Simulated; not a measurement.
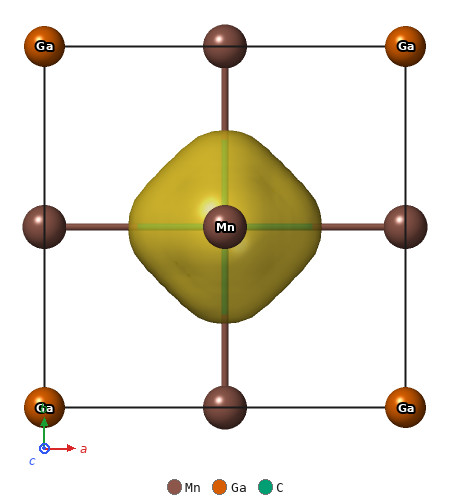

The picture shows: Mn$_{3}$GaC. Deformation density (self-consistent density less superposed neutral spherical atoms): yellow surfaces at +0.06, none at −0.06 e/Å³, in the conventional cell seen along the c axis (the regions close to the nuclei are left out). Cores are masked to 0.9 Å (Mn), 0.8 Å (Ga) and 0.6 Å (C).

Space group Pm-3m; the calculation finds a residual pressure of about −8 GPa at this fixed cell; spin-polarised. Net moment 5.9 μB in the 5-atom cell of the calculation; not all magnetic orders were tried.

All numbers below come from an electronic-structure code, DFT PBE, scalar-relativistic, plane waves, PAW.

The plotted fields are those of the smooth pseudo-waves, so they aren't physical inside the PAW spheres.

Question: Where does charge go when the atoms form this crystal?

Answer: C–Mn (1.95 Å): Δρ is +0.08 e/Å³ at the midpoint (close to a masked core, so read it with care). Mn–Mn (2.75 Å): Δρ is +0.011 e/Å³ at the midpoint. Ga–Mn (2.75 Å): Δρ is about zero at the midpoint. Over the whole cell, outside the masked cores, the largest gain lies at the edge of the masked core of C, and the largest loss lies at the edge of the masked core of Ga. In all about 0.12 e an atom is rearranged against the free atoms.

Run time: 2.1 min on 2 threads of Arm Neoverse N1, with other jobs on the host, peak memory 1.1 GiB.
